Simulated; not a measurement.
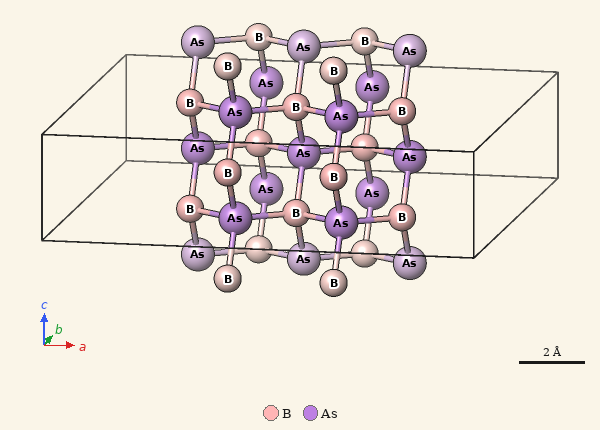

The input geometry (ball-and-stick view of the cell of the calculation, with the vacuum cut short, seen slightly off an axis; neighbours outside the cell are drawn fainter). An atom can appear more than once, as a periodic image.

# BAs: geometry relaxation (part 1 of 3)

The run: geometry relaxation of BAs (14 atoms in the cell). Method and program: DFT PBEsol, scalar-relativistic, plane waves, PAW, spin-polarised.

The structure derives from an entry of the Crystallography Open Database. It belongs to a series of runs on one base structure; here: wire along [1 1 0], 14 atoms a period.

Log:
```
Engine: dft, aarch64-unknown-linux-gnu
Pseudopotentials: kind: paw
Pseudopotential: B, paw, valence charge 3, recommended cutoff 420 eV (normal), B.paw
Pseudopotential: As, paw, valence charge 15, recommended cutoff 420 eV (normal), As.paw
Functional definition: PBEsol
  exchange = pbesol_x
  correlation = pbesol_c
Crystal: 14 atoms, lattice volume = 809.843 Å³
Basis set: ecut = 420 eV, 15877 PW (Γ), exchange–correlation on 216×216×48 points (8 copies of the dense FFT grid, shifted against one another)
Bands: 80, of which v1, the nominal top of the filled ones, is band 63 counted from 1 (62 counted from 0)
Symmetry: 4 space group operations
Space group: Pmm2 (ITA 25), of the structure as read, at distance tolerance 9.3e-5 Å
Magnetic group: BNS 25.57 (UNI 155), of the structure as read, at distance tolerance 9.3e-5 Å
k-points: 6 of 10
Non-local potential: B, projectors of the file, l = 0: 2, l = 1: 2, l = 2: 1
Non-local potential: As, projectors of the file, l = 0: 2, l = 1: 2, l = 2: 3, l = 3: 1
PAW form: soft (Blöchl's): semilocal exchange-correlation on the pseudo side does not see the compensation charge
PAW frozen core: B, regenerated for the run's functional, and the local potential with it (the file was generated under x = pbe(κ = 0.804, μ = 0.2195149727645171), c = pbe(β = 0.06672455060314922))
PAW frozen core: As, regenerated for the run's functional, and the local potential with it (the file was generated under x = pbe(κ = 0.804, μ = 0.2195149727645171), c = pbe(β = 0.06672455060314922))
PAW one-centre angular grid: B, 110 points (default); XC on 64 Gauss nodes
PAW one-centre angular grid: As, 590 points (default); XC on 64 Gauss nodes
Initial density: superposition of atomic densities (neutral atoms: chi_scale 0, normalization atom)
Starting moments: Σ|m| = 4.2 μB on 14 of 14 sites
Initial wavefunctions: pseudopotential atomic-orbital guess
Functional: x = pbesol(κ = 0.804, μ = 0.12345679012345678), c = pbesol(β = 0.046)
SCF iter   1: F=—  HF=-34748.798387 eV  |F-HF|=—  |Δ(HF+E_count)|=         —  Δρ=2.01e-2 (↑1.78e-2 ↓2.01e-2)  dr2=1.51e1  dr2_m=8.98e-1  M=1.857 μB ∫|m|=1.892 μB  β_m=0.30  ethr=3.10e-3  ⟨swp⟩=6.4  Hψ=3710  notcnv=0  defer=15
preconditioner: auto → Resta (q_TF=auto, 2.001 Å⁻¹)  ε∞=2.1  [insulator: Δε(μ)=0.051 eV  Ē_g=9.251 eV  σ=0.050 eV  W_gap=0.51  n_scr=86 (ndim 8)  ℏωp=9.8 eV  f_vac=0.645  D(μ)=7.24/eV (n_scr^D=32)  ε∞_Penn≈2.1  vacuum switching on, ρ_ref=6.2e-3 e/Å³]
spin=Collinear: Resta preconditioning applied to the charge; magnetization (m = ρ↑ − ρ↓) channel mixes plain (no charge-response kernel on spin).
SCF iter   2: F=—  HF=-34748.136551 eV  |F-HF|=—  |Δ(HF+E_count)|=   6.62e-1  Δρ=1.66e-2 (↑1.57e-2 ↓1.66e-2)  dr2=4.51e1  dr2_m=4.30e-1  M=1.139 μB ∫|m|=1.177 μB  β_m=0.30  ethr=3.10e-3  ⟨swp⟩=3.3  Hψ=1475  notcnv=0  defer=131
preconditioner: auto → LDOS  [metal: Δε(μ)=0.040 eV  Ē_g=9.090 eV  σ=0.050 eV  W_gap=0.37  n_scr=86 (ndim 8)  ℏωp=9.8 eV  f_vac=0.646  D(μ)=8.86/eV (n_scr^D=36)]
spin=Collinear: LDOS preconditioning applied to the charge; magnetization (m = ρ↑ − ρ↓) channel mixes plain (no charge-response kernel on spin).
SCF iter   3: F=—  HF=-34746.450475 eV  |F-HF|=—  |Δ(HF+E_count)|=    1.69e0  Δρ=1.00e-2 (↑9.80e-3 ↓1.00e-2)  dr2=3.57e0  dr2_m=2.41e-1  M=1.066 μB ∫|m|=1.184 μB  β_m=0.30  ethr=3.10e-3  ⟨swp⟩=2.7  Hψ=1139  notcnv=0  defer=130
SCF iter   4: F=—  HF=-34745.773849 eV  |F-HF|=—  |Δ(HF+E_count)|=   6.77e-1  Δρ=5.46e-3 (↑5.46e-3 ↓4.39e-3)  dr2=1.50e0  dr2_m=1.26e-1  M=1.230 μB ∫|m|=1.368 μB  β_m=0.30  ethr=2.83e-3  ⟨swp⟩=2.7  Hψ=1319  notcnv=0  defer=130
SCF iter   5: F=—  HF=-34745.763278 eV  |F-HF|=—  |Δ(HF+E_count)|=   1.06e-2  Δρ=4.02e-3 (↑4.02e-3 ↓3.77e-3)  dr2=2.88e-1  dr2_m=8.20e-2  M=1.586 μB ∫|m|=1.690 μB  β_m=0.30  ethr=1.19e-3  ⟨swp⟩=1.9  Hψ=981  notcnv=0  defer=125
SCF iter   6: F=—  HF=-34745.803257 eV  |F-HF|=—  |Δ(HF+E_count)|=   4.00e-2  Δρ=2.91e-3 (↑2.91e-3 ↓2.49e-3)  dr2=1.93e-1  dr2_m=4.54e-2  M=1.383 μB ∫|m|=1.546 μB  β_m=0.30  ethr=2.29e-4  ⟨swp⟩=2.8  Hψ=1161  notcnv=0  defer=125
SCF iter   7: F=—  HF=-34745.818010 eV  |F-HF|=—  |Δ(HF+E_count)|=   1.48e-2  Δρ=2.31e-3 (↑2.26e-3 ↓2.31e-3)  dr2=2.24e-2  dr2_m=3.70e-2  M=1.669 μB ∫|m|=1.813 μB  β_m=0.30  ethr=1.53e-4  ⟨swp⟩=1.6  Hψ=962  notcnv=0  defer=125
SCF iter   8: F=—  HF=-34745.846657 eV  |F-HF|=—  |Δ(HF+E_count)|=   2.86e-2  Δρ=2.23e-3 (↑2.00e-3 ↓2.23e-3)  dr2=2.49e-2  dr2_m=3.21e-2  M=1.856 μB ∫|m|=2.017 μB  β_m=0.30  ethr=1.77e-5  ⟨swp⟩=2.0  Hψ=1191  notcnv=0  defer=125
SCF iter   9: F=—  HF=-34745.875179 eV  |F-HF|=—  |Δ(HF+E_count)|=   2.85e-2  Δρ=1.90e-3 (↑1.90e-3 ↓1.89e-3)  dr2=4.14e-3  dr2_m=2.63e-2  M=1.936 μB ∫|m|=2.144 μB  β_m=0.30  ethr=1.77e-5  ⟨swp⟩=2.0  Hψ=1124  notcnv=0  defer=125
SCF iter  10: F=—  HF=-34745.901028 eV  |F-HF|=—  |Δ(HF+E_count)|=   2.58e-2  Δρ=1.69e-3 (↑1.69e-3 ↓1.64e-3)  dr2=2.96e-3  dr2_m=2.02e-2  M=1.987 μB ∫|m|=2.234 μB  β_m=0.30  ethr=3.28e-6  ⟨swp⟩=2.6  Hψ=1237  notcnv=0  defer=125
Mixer restart at iter 10: flushing history
spin-set hold released at iteration 10 (site moments contracting): the magnetisation degrees of freedom join the quasi-Newton model from the next iteration; the mixer history was flushed
SCF iter  11: F=—  HF=-34745.923010 eV  |F-HF|=—  |Δ(HF+E_count)|=   2.20e-2  Δρ=1.44e-3 (↑1.44e-3 ↓1.42e-3)  dr2=3.16e-3  dr2_m=1.49e-2  M=2.000 μB ∫|m|=2.295 μB  β_m=0.49  ethr=2.35e-6  ⟨swp⟩=2.3  Hψ=1123  notcnv=0  defer=125
SCF iter  12: F=—  HF=-34745.972229 eV  |F-HF|=—  |Δ(HF+E_count)|=   4.92e-2  Δρ=7.91e-4 (↑7.91e-4 ↓5.42e-4)  dr2=8.51e-3  dr2_m=2.91e-3  M=2.000 μB ∫|m|=2.533 μB  β_m=0.82  ethr=2.35e-6  ⟨swp⟩=3.0  Hψ=1551  notcnv=0  defer=125
SCF iter  13: F=—  HF=-34745.981329 eV  |F-HF|=—  |Δ(HF+E_count)|=   9.10e-3  Δρ=5.62e-4 (↑5.62e-4 ↓1.67e-4)  dr2=1.22e-2  dr2_m=6.90e-4  M=2.000 μB ∫|m|=2.676 μB  β_m=0.91  ethr=2.35e-6  ⟨swp⟩=2.8  Hψ=1360  notcnv=0  defer=125
SCF iter  14: F=—  HF=-34745.981891 eV  |F-HF|=—  |Δ(HF+E_count)|=   5.62e-4  Δρ=2.54e-4 (↑2.54e-4 ↓1.72e-4)  dr2=7.17e-3  dr2_m=3.78e-5  M=2.000 μB ∫|m|=2.741 μB  β_m=0.86  ethr=2.35e-6  ⟨swp⟩=2.2  Hψ=1210  notcnv=0  defer=125
SCF iter  15: F=—  HF=-34745.981114 eV  |F-HF|=—  |Δ(HF+E_count)|=   7.77e-4  Δρ=1.58e-4 (↑1.58e-4 ↓1.48e-4)  dr2=5.77e-4  dr2_m=1.43e-4  M=2.000 μB ∫|m|=2.757 μB  β_m=0.89  ethr=2.35e-6  ⟨swp⟩=2.0  Hψ=1119  notcnv=0  defer=125
SCF iter  16: F=—  HF=-34745.981730 eV  |F-HF|=—  |Δ(HF+E_count)|=   6.16e-4  Δρ=8.37e-5 (↑8.37e-5 ↓4.40e-5)  dr2=1.05e-4  dr2_m=2.55e-5  M=2.000 μB ∫|m|=2.732 μB  β_m=0.93  ethr=4.58e-7  ⟨swp⟩=2.2  Hψ=1178  notcnv=0  defer=125
SCF iter  17: F=—  HF=-34745.981818 eV  |F-HF|=—  |Δ(HF+E_count)|=   8.76e-5  Δρ=8.64e-5 (↑8.64e-5 ↓2.59e-5)  dr2=1.31e-4  dr2_m=2.06e-5  M=2.000 μB ∫|m|=2.739 μB  β_m=0.97  ethr=8.37e-8  ⟨swp⟩=3.0  Hψ=1913  notcnv=0  defer=125
SCF iter  18: F=—  HF=-34745.981870 eV  |F-HF|=—  |Δ(HF+E_count)|=   5.23e-5  Δρ=6.42e-5 (↑6.42e-5 ↓2.09e-5)  dr2=6.74e-5  dr2_m=1.07e-5  M=2.000 μB ∫|m|=2.754 μB  β_m=0.89  ethr=8.37e-8  ⟨swp⟩=2.0  Hψ=1136  notcnv=0  defer=125
SCF iter  19: F=—  HF=-34745.982076 eV  |F-HF|=—  |Δ(HF+E_count)|=   2.06e-4  Δρ=2.76e-5 (↑2.76e-5 ↓1.61e-5)  dr2=2.55e-5  dr2_m=1.44e-6  M=2.000 μB ∫|m|=2.778 μB  β_m=0.86  ethr=5.35e-8  ⟨swp⟩=2.8  Hψ=1661  notcnv=0  defer=125
SCF iter  20: F=—  HF=-34745.982071 eV  |F-HF|=—  |Δ(HF+E_count)|=   4.84e-6  Δρ=1.55e-5 (↑1.55e-5 ↓9.41e-6)  dr2=4.86e-6  dr2_m=9.44e-7  M=2.000 μB ∫|m|=2.787 μB  β_m=0.85  ethr=2.02e-8  ⟨swp⟩=2.2  Hψ=1599  notcnv=0  defer=125
SCF iter  21: F=—  HF=-34745.982076 eV  |F-HF|=—  |Δ(HF+E_count)|=   5.21e-6  Δρ=8.22e-6 (↑8.22e-6 ↓3.79e-6)  dr2=1.51e-6  dr2_m=2.30e-7  M=2.000 μB ∫|m|=2.782 μB  β_m=0.93  ethr=3.86e-9  ⟨swp⟩=3.0  Hψ=1701  notcnv=0  defer=125
SCF iter  22: F=—  HF=-34745.982078 eV  |F-HF|=—  |Δ(HF+E_count)|=   1.11e-6  Δρ=2.26e-6 (↑2.26e-6 ↓1.33e-6)  dr2=2.20e-7  dr2_m=1.34e-8  M=2.000 μB ∫|m|=2.779 μB  β_m=0.80  ethr=1.20e-9  ⟨swp⟩=2.8  Hψ=1708  notcnv=0  defer=125
iter 23 did not close the SCF: its close was put off for a magnetic moment that had not settled (scf_convergence_deferred on its scf_iter line)
SCF iter  23: F=-34745.982078 eV  HF=-34745.982078 eV  |F-HF|=3.47e-9  |Δ(HF+E_count)|=   1.58e-8  Δρ=7.93e-7 (↑7.93e-7 ↓5.78e-7)  dr2=1.61e-8  dr2_m=2.45e-9  M=2.000 μB ∫|m|=2.779 μB  β_m=0.83  ethr=7.94e-11  ⟨swp⟩=22.2  Hψ=8376  notcnv=0
SCF iter  24: F=-34745.982078 eV  HF=-34745.982078 eV  |F-HF|=5.09e-11  |Δ(HF+E_count)|=   1.17e-8  Δρ=4.11e-7 (↑4.11e-7 ↓2.25e-7)  dr2=2.96e-9  dr2_m=5.77e-10  M=2.000 μB ∫|m|=2.779 μB  ethr=1.28e-11  ⟨swp⟩=8.2  Hψ=5769  notcnv=0
SCF 1 converged in 24 iterations: F = -34745.982078 eV  dr2 = 2.96e-9
  greatest PAW one-centre occupation: 0.999 electrons in one spin orbital (limit 2), on the As atom at site 9 (counted from 0), in its partial waves of l = 2
relax step   1: F+E_penalty+E_count = -34745.98207753 eV  Δ(F+E_penalty+E_count) = +0.000e0 eV  max|allowed force component| = 2.139e0 eV/Å  Δτ_max = 0.0000 Å  P = -0.971 GPa  Ω = 809.843 Å³  fix = [a, b, alpha, beta, gamma]  reactions: a -0.877, b -0.740 GPa  (24 SCF iters, dr2 threshold 1.00e-7 eV, accepted)
Crystal: 14 atoms, lattice volume = 813.017 Å³
Basis set: ecut = 420 eV, 15933 PW (Γ), exchange–correlation on 216×216×48 points (8 copies of the dense FFT grid, shifted against one another)
Initial density: handed on by an earlier stage of this run
Starting moments: Σ|m| = 4.2 μB on 14 of 14 sites; this step starts from the density that it was given
Initial wavefunctions: those handed on with the density
iter 1 solved again at ethr=4.55e-4 eV; its pass at ethr=3.10e-3 eV (dr2=5.74e-1 eV) is discarded
SCF iter   1: F=—  HF=-34747.431781 eV  |F-HF|=—  |Δ(HF+E_count)|=         —  Δρ=4.38e-3 (↑4.38e-3 ↓4.00e-3)  dr2=5.79e-1  dr2_m=5.13e-2  M=2.000 μB ∫|m|=2.632 μB  β_m=0.30  ethr=4.55e-4  ⟨swp⟩=2.9  Hψ=4092  notcnv=0
preconditioner: auto → LDOS  [metal: Δε(μ)=0.027 eV  Ē_g=9.161 eV  σ=0.050 eV  W_gap=0.29  n_scr=86 (ndim 8)  ℏωp=9.7 eV  f_vac=0.664  D(μ)=5.90/eV (n_scr^D=20)]
spin=Collinear: LDOS preconditioning applied to the charge; magnetization (m = ρ↑ − ρ↓) channel mixes plain (no charge-response kernel on spin).
SCF iter   2: F=—  HF=-34747.376391 eV  |F-HF|=—  |Δ(HF+E_count)|=   5.54e-2  Δρ=2.93e-3 (↑2.93e-3 ↓2.58e-3)  dr2=1.66e-1  dr2_m=2.69e-2  M=2.001 μB ∫|m|=2.640 μB  β_m=0.49  ethr=4.55e-4  ⟨swp⟩=3.2  Hψ=1295  notcnv=0
SCF iter   3: F=—  HF=-34747.381995 eV  |F-HF|=—  |Δ(HF+E_count)|=   5.60e-3  Δρ=9.81e-4 (↑9.81e-4 ↓7.73e-4)  dr2=2.02e-2  dr2_m=3.53e-3  M=2.004 μB ∫|m|=2.616 μB  β_m=0.66  ethr=1.32e-4  ⟨swp⟩=3.3  Hψ=1540  notcnv=0
SCF iter   4: F=—  HF=-34747.389391 eV  |F-HF|=—  |Δ(HF+E_count)|=   7.40e-3  Δρ=2.81e-4 (↑2.81e-4 ↓2.80e-4)  dr2=5.47e-3  dr2_m=2.96e-4  M=2.003 μB ∫|m|=2.563 μB  β_m=0.70  ethr=1.61e-5  ⟨swp⟩=2.2  Hψ=1462  notcnv=0  defer=13
SCF iter   5: F=—  HF=-34747.390224 eV  |F-HF|=—  |Δ(HF+E_count)|=   8.33e-4  Δρ=1.49e-4 (↑1.01e-4 ↓1.49e-4)  dr2=7.87e-4  dr2_m=6.84e-5  M=2.002 μB ∫|m|=2.524 μB  β_m=0.72  ethr=4.34e-6  ⟨swp⟩=2.0  Hψ=1300  notcnv=0  defer=13
SCF iter   6: F=—  HF=-34747.390538 eV  |F-HF|=—  |Δ(HF+E_count)|=   3.14e-4  Δρ=6.45e-5 (↑5.65e-5 ↓6.45e-5)  dr2=6.86e-5  dr2_m=2.14e-5  M=2.002 μB ∫|m|=2.500 μB  β_m=0.73  ethr=6.25e-7  ⟨swp⟩=2.0  Hψ=1413  notcnv=0  defer=14
SCF iter   7: F=—  HF=-34747.390593 eV  |F-HF|=—  |Δ(HF+E_count)|=   5.47e-5  Δρ=3.60e-5 (↑3.60e-5 ↓2.66e-5)  dr2=2.47e-5  dr2_m=6.16e-6  M=2.002 μB ∫|m|=2.490 μB  β_m=0.87  ethr=5.44e-8  ⟨swp⟩=2.0  Hψ=1500  notcnv=0  defer=14
SCF iter   8: F=—  HF=-34747.390608 eV  |F-HF|=—  |Δ(HF+E_count)|=   1.55e-5  Δρ=1.53e-5 (↑1.53e-5 ↓1.03e-5)  dr2=1.22e-5  dr2_m=7.48e-7  M=2.002 μB ∫|m|=2.486 μB  β_m=0.90  ethr=1.96e-8  ⟨swp⟩=2.2  Hψ=1215  notcnv=0  defer=14
SCF iter   9: F=—  HF=-34747.390609 eV  |F-HF|=—  |Δ(HF+E_count)|=   5.87e-7  Δρ=4.61e-6 (↑4.61e-6 ↓4.32e-6)  dr2=1.51e-6  dr2_m=5.69e-8  M=2.002 μB ∫|m|=2.485 μB  β_m=0.85  ethr=9.67e-9  ⟨swp⟩=2.0  Hψ=1185  notcnv=0  defer=14
iter 10 did not close the SCF: its close was put off for a magnetic moment that had not settled (scf_convergence_deferred on its scf_iter line)
SCF iter  10: F=-34747.390609 eV  HF=-34747.390609 eV  |F-HF|=1.14e-7  |Δ(HF+E_count)|=   5.83e-8  Δρ=2.41e-6 (↑2.32e-6 ↓2.41e-6)  dr2=2.23e-7  dr2_m=2.48e-8  M=2.002 μB ∫|m|=2.485 μB  β_m=0.80  ethr=1.11e-9  ⟨swp⟩=16.6  Hψ=7694  notcnv=0
iter 11 did not close the SCF: its close was put off until two iterations running show no level that it waits for move by more than its bar (scf_convergence_deferred on its scf_iter line)
SCF iter  11: F=-34747.390609 eV  HF=-34747.390609 eV  |F-HF|=7.36e-9  |Δ(HF+E_count)|=   6.86e-8  Δρ=1.05e-6 (↑1.05e-6 ↓6.70e-7)  dr2=2.46e-8  dr2_m=3.88e-9  M=2.002 μB ∫|m|=2.485 μB  β_m=0.80  ethr=1.77e-10  ⟨swp⟩=9.1  Hψ=6313  notcnv=0
SCF iter  12: F=-34747.390609 eV  HF=-34747.390609 eV  |F-HF|=1.89e-9  |Δ(HF+E_count)|=   9.78e-9  Δρ=3.64e-7 (↑3.64e-7 ↓2.62e-7)  dr2=3.26e-9  dr2_m=4.23e-10  M=2.002 μB ∫|m|=2.485 μB  ethr=1.95e-11  ⟨swp⟩=7.2  Hψ=6003  notcnv=0
SCF 2 converged in 12 iterations: F = -34747.390609 eV  dr2 = 3.26e-9
[... from here on the iterations of each SCF are left out, up to the last one ...]
relax step   2: F+E_penalty+E_count = -34747.39060886 eV  Δ(F+E_penalty+E_count) = -1.409e0 eV  max|allowed force component| = 1.188e0 eV/Å  Δτ_max = 0.1947 Å  P = -0.753 GPa  Ω = 813.017 Å³  energy of the carried Pulay correction = -4.092e-4 eV  fix = [a, b, alpha, beta, gamma]  reactions: a -1.027, b -0.193 GPa  (12 SCF iters, dr2 threshold 1.40e-6 eV, accepted)
[... from here on the SCF iterations and repeated set-up lines of each step are left out, up to the last step ...]
SCF 3 converged in 9 iterations: F = -34748.309173 eV  dr2 = 2.14e-7
relax step   3: F+E_penalty+E_count = -34748.30917343 eV  Δ(F+E_penalty+E_count) = -9.186e-1 eV  max|allowed force component| = 7.996e-1 eV/Å  Δτ_max = 0.1953 Å  P = -0.509 GPa  Ω = 808.614 Å³  energy of the carried Pulay correction = +1.589e-4 eV  fix = [a, b, alpha, beta, gamma]  reactions: a -1.062, b -0.265 GPa  (9 SCF iters, dr2 threshold 1.40e-6 eV, accepted)
SCF 4 converged in 19 iterations: F = -34748.674976 eV  dr2 = 6.85e-8
relax step   4: F+E_penalty+E_count = -34748.67497618 eV  Δ(F+E_penalty+E_count) = -3.658e-1 eV  max|allowed force component| = 1.182e0 eV/Å  Δτ_max = 0.2000 Å  P = -0.472 GPa  Ω = 803.767 Å³  energy of the carried Pulay correction = +7.879e-4 eV  fix = [a, b, alpha, beta, gamma]  reactions: a -0.717, b -0.847 GPa  (19 SCF iters, dr2 threshold 1.40e-6 eV, accepted)
SCF 5 converged in 15 iterations: F = -34749.344456 eV  dr2 = 5.49e-9
relax step   5: F+E_penalty+E_count = -34749.34445624 eV  Δ(F+E_penalty+E_count) = -6.695e-1 eV  max|allowed force component| = 2.151e0 eV/Å  Δτ_max = 0.1987 Å  P = -0.323 GPa  Ω = 802.946 Å³  energy of the carried Pulay correction = +8.948e-4 eV  fix = [a, b, alpha, beta, gamma]  reactions: a -0.546, b -0.760 GPa  (15 SCF iters, dr2 threshold 1.40e-6 eV, accepted)
SCF 6 converged in 16 iterations: F = -34749.970015 eV  dr2 = 3.41e-9
relax step   6: F+E_penalty+E_count = -34749.97001477 eV  Δ(F+E_penalty+E_count) = -6.256e-1 eV  max|allowed force component| = 2.499e0 eV/Å  Δτ_max = 0.1506 Å  P = -0.362 GPa  Ω = 808.253 Å³  energy of the carried Pulay correction = +2.056e-4 eV  fix = [a, b, alpha, beta, gamma]  reactions: a -1.154, b +0.123 GPa  (16 SCF iters, dr2 threshold 1.40e-6 eV, accepted)
SCF 7 converged in 11 iterations: F = -34751.048677 eV  dr2 = 2.11e-9
relax step   7: F+E_penalty+E_count = -34751.04867679 eV  Δ(F+E_penalty+E_count) = -1.079e0 eV  max|allowed force component| = 2.519e0 eV/Å  Δτ_max = 0.1953 Å  P = -0.530 GPa  Ω = 808.004 Å³  energy of the carried Pulay correction = +2.379e-4 eV  fix = [a, b, alpha, beta, gamma]  reactions: a -1.337, b +0.006 GPa  (11 SCF iters, dr2 threshold 1.40e-6 eV, accepted)
SCF 8 converged in 13 iterations: F = -34751.657458 eV  dr2 = 1.30e-8
relax step   8: F+E_penalty+E_count = -34751.65745841 eV  Δ(F+E_penalty+E_count) = -6.088e-1 eV  max|allowed force component| = 1.110e0 eV/Å  Δτ_max = 0.1950 Å  P = -0.256 GPa  Ω = 807.907 Å³  energy of the carried Pulay correction = +2.505e-4 eV  fix = [a, b, alpha, beta, gamma]  reactions: a -0.384, b -0.069 GPa  (13 SCF iters, dr2 threshold 1.40e-6 eV, accepted)
SCF 9 converged in 11 iterations: F = -34751.804187 eV  dr2 = 4.24e-9
```

Cost: the PBEsol cell relaxation behind this (14 atoms in its input) took 9.3 min of wall time on 4 threads of Arm Neoverse V2, with a peak memory of 2 GiB. The command was `dft run input.yaml --threads 4 --pin off --max-ram 11264MiB --backend cpu --events-out ev --progress --plain --runs-dir out`. The host was shared, and the program was a development build.
